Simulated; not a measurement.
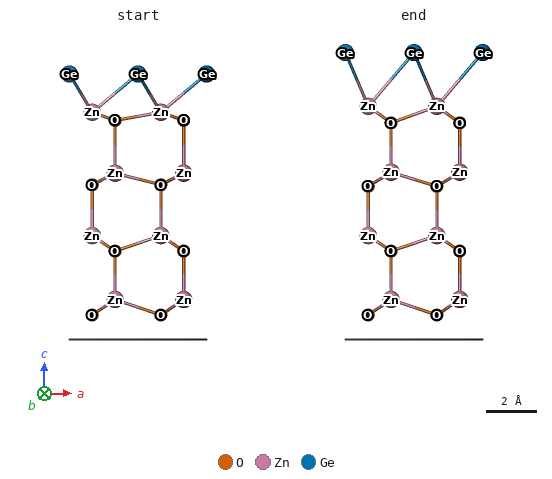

The structure of a slab of composition Zn₄GeO₄ (cut from the P6_3mc phase) before (left) and after (right) a constrained relaxation, at one scale.

Style: ball-and-stick. Shown: the 2 × 2 repeat of the cell, outlined in the plane, without the vacuum, along the b axis.

Case: Ge put at a hollow Zn-O site. The slab is the (0 0 1) face of ZnO with Ge on it. 4 atoms are held fixed.

The calculation used an electronic-structure code, DFT PBEsol, scalar-relativistic, plane waves, PAW. (plane-wave cutoff 420 eV; k-point mesh 9 × 9 × 1; occupations gaussian; smearing width 0.05 eV; collinear spin; dipole correction; atoms relaxed in a fixed cell; force threshold 0.03 eV/Å; at most 70 steps)

What changed between the two?

Answer. After 5 geometry steps the energy has fallen by 1.400 eV per cell of the calculation. The largest force component left free by the constraints goes from 3.4 to 0.027 eV/Å. The atom that moves furthest is the Ge atom (0.87 Å along the normal (+c)). By element the largest moves are Ge 0.87 Å, Zn 0.24 Å, O 0.10 Å. The cell doesn't change. Among the contacts that change: Ge–Zn 2.431 → 2.878 Å, O–Zn 2.151 → 2.015 Å, O–Zn 1.895 → 1.982 Å, O–Zn 2.074 → 2.008 Å. Among the angles between lasting bonds that change: Ge–Zn–Ge 83.3° → 68.3°, Zn–Ge–Zn 83.3° → 68.3°, O–Zn–Ge 74.7° → 87.3°. The program noted that the starting moments weren't kept. The run may lie on a higher electronic state than the lowest, so the end point isn't shown to be the ground-state structure. Cost: 5.1 min on 2 threads of Intel(R) Xeon(R) Platinum 8488C (Sapphire Rapids), on a shared host, peak memory 0.72 GiB.

Limits of the set-up: the periodic images lie only 3.2 Å apart, so the values are limited by the cell's size.
